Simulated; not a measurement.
Start from this file.

```
Ge
1.0
     3.99759   -0.05996   -0.05996
    -2.05072    3.49199   -0.02195
    -0.09899   -0.09899    6.59938
Ge
4
Direct
  0.66667 0.33333 0.06290
  0.33333 0.66667 0.56290
  0.66667 0.33333 0.43710
  0.33333 0.66667 0.93710
```

> What would you see if this were drawn?

The element is germanium. Strictly the space group is P-1 (No. 2, within 0.01 Å). It is a distorted form of a primitive hexagonal structure, space group P6_3/mmc (No. 194) within 0.45 Å: hexagonal diamond (lonsdaleite type). The cell holds four atoms. Ge sits among four Ge in a tetrahedral arrangement at 2.39 to 2.49 Å. The bonds build a three-dimensional framework.

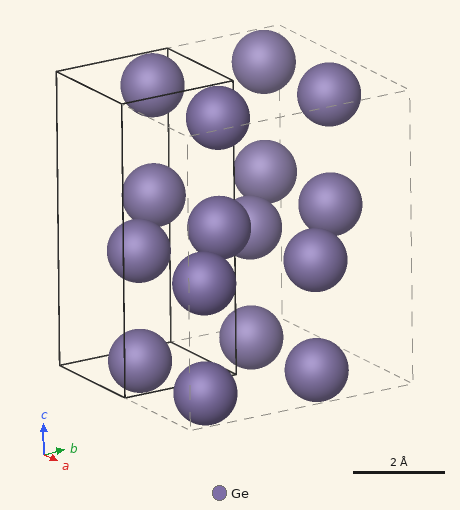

Structure drawing (spheres-only), viewed slightly off an axis. The picture spans 2×2×1 cells, one unit cell being drawn with solid lines.

The cell started as a structure listed in the Materials Project. The cell was then strained or its atoms displaced on purpose. It went into a calculation with the program.

The run behind this (4 atoms in its input) took 6.9 min of wall time on one thread of Intel Xeon Platinum 8488C (Sapphire Rapids), with a peak memory of 2.6 GiB. The host was shared with other jobs. The program was a development build.
